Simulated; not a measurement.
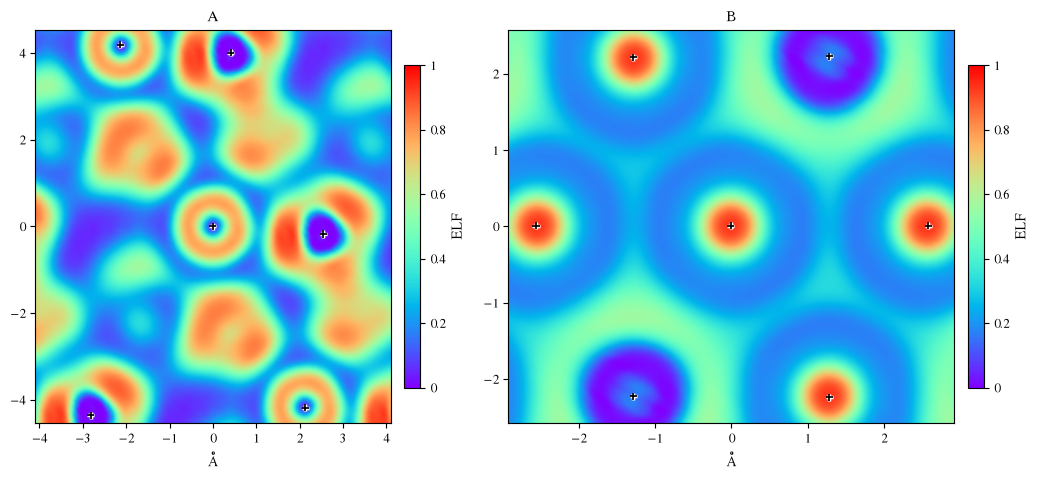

The ELF of 2 systems, each on a plane through atoms (crosses mark nuclei in the plane).

All numbers below come from an electronic-structure code, DFT PBEsol, scalar-relativistic, plane waves, PAW.

System 1: NbP$_{2}$, the (110) plane of the conventional cell. Space group C2/m; a structure from a database of computed crystals, not necessarily the ambient phase.

```yaml
crystal:
  lattice:
    - [8.81809, 0.00000, 0.01820]
    - [0.00000, 3.24038, 0.00000]
    - [-3.63971, 0.00000, 6.55182]
  atoms:
    - { symbol: Nb, position: [0.34074, 0.50000, 0.79995] }
    - { symbol: Nb, position: [0.84074, 0.00000, 0.79995] }
    - { symbol: Nb, position: [0.15926, 0.00000, 0.20005] }
    - { symbol: Nb, position: [0.65926, 0.50000, 0.20005] }
    - { symbol: P, position: [0.09721, 0.50000, 0.89865] }
    - { symbol: P, position: [0.59721, 0.00000, 0.89865] }
    - { symbol: P, position: [0.40279, 0.00000, 0.10135] }
    - { symbol: P, position: [0.90279, 0.50000, 0.10135] }
    - { symbol: P, position: [0.13438, 0.00000, 0.52592] }
    - { symbol: P, position: [0.63438, 0.50000, 0.52592] }
    - { symbol: P, position: [0.36562, 0.50000, 0.47408] }
    - { symbol: P, position: [0.86562, 0.00000, 0.47408] }
```

System 2: AlCu$_{3}$, the (001) plane of the conventional cell. Space group P6₃/mmc; a structure from a database of computed crystals, not necessarily the ambient phase; computed without spin polarisation.

```
Al Cu
1.0
     5.14073    0.00000    0.00000
    -2.57036    4.45200    0.00000
     0.00000    0.00000    4.17875
Al Cu
2 6
Direct
  0.66667 0.33333 0.25000
  0.33333 0.66667 0.75000
  0.33062 0.16531 0.75000
  0.83469 0.16531 0.75000
  0.83469 0.66938 0.75000
  0.66938 0.83469 0.25000
  0.16531 0.83469 0.25000
  0.16531 0.33062 0.25000
```

### Which map belongs to which system?

Panel A is system 1, NbP$_{2}$: the plane holds Nb and P. Nb–P (2.56 Å): the ELF peaks at about 0.95 in the valence shell of P, 0.7 Å from its nucleus, and is about 0.50 at the midpoint. Panel B is system 2, AlCu$_{3}$: the plane holds Al and Cu. Cu–Cu (2.55 Å): the ELF is about 0.25 at the midpoint; no shared electron pair shows on this line.

Of two timed runs behind this (PBEsol cell relaxation; inputs of 6 to 8 atoms), the shorter took 78 s of wall time and the longer 90 s, on 1 to 2 threads of AMD EPYC 9R45 (Zen 5) or Intel Xeon Platinum 8488C (Sapphire Rapids). Launch command of the longer: `dft run input.yaml --threads 1 --pin off --max-ram 2560MiB --backend cpu --events-out ev --progress --plain --runs-dir out`. The hosts were shared, and the program was a development build.
